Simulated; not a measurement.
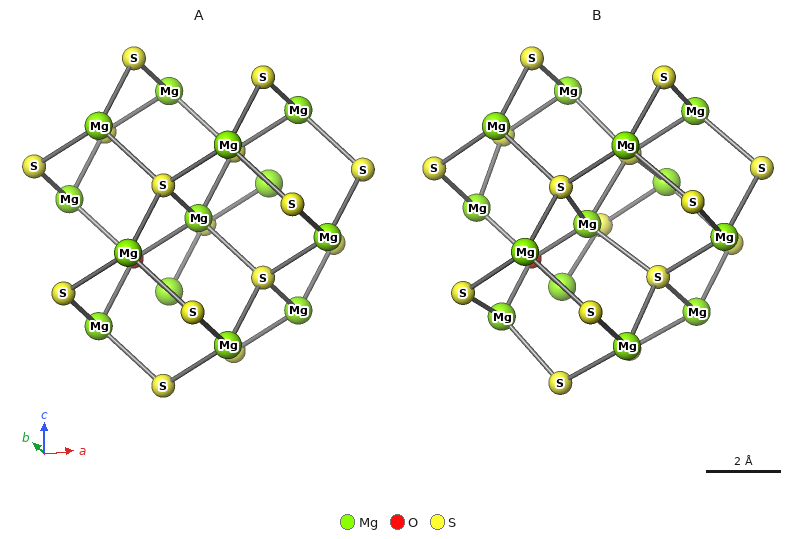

Two geometries of a defect cell of composition Mg16S15O, drawn at one scale. One is the start of a relaxation, the other its converged end. A ball-and-stick model of the atoms within 5.0 Å of the atom that moves most (axes of the conventional cell (2 times the calculation's cell) (origin shifted)), seen slightly off an axis. Lengths and directions refer to the drawn axes.

Theory: DFT PBE, scalar-relativistic, plane waves, PAW. Settings: plane-wave cutoff 420 eV; k-point mesh 2 × 2 × 2; occupations gaussian; smearing width 0.01 eV; mesh shifted by (0.5, 0.5, 0.5); no spin polarisation; atoms relaxed in a fixed cell; force threshold 0.025 eV/Å; at most 45 steps.

Question: Which geometry has the lower energy?

Answer: Structure B is the relaxed one. Case: O on a S site (c), charge +0, atoms relaxed at the host's cell. The largest moves, 0.35 Å, are those of Mg atoms. By element the largest moves are Mg 0.35 Å, S 0.09 Å. O stays in place. The lattice vectors keep their values. Some distances before and after: Mg–O 2.467 → 2.114 Å, Mg–S 2.467 → 2.522 Å, Mg–S 2.467 → 2.501 Å, Mg–S 2.467 → 2.475 Å. Bond angles that change, for instance: Mg–S–Mg 109.5° → 116.8°, S–Mg–S 109.5° → 102.2°, O–Mg–S 109.5° → 116.0°. The energy falls by 1.391 eV per cell of the calculation in 4 accepted moves (5 points after the start). The largest force component goes from 0.92 to 0.015 eV/Å. 1 step only repeated the SCF at the same geometry. The run took 76 s on 4 threads of Arm Neoverse V1, with other jobs on the host, peak memory 1.4 GiB.
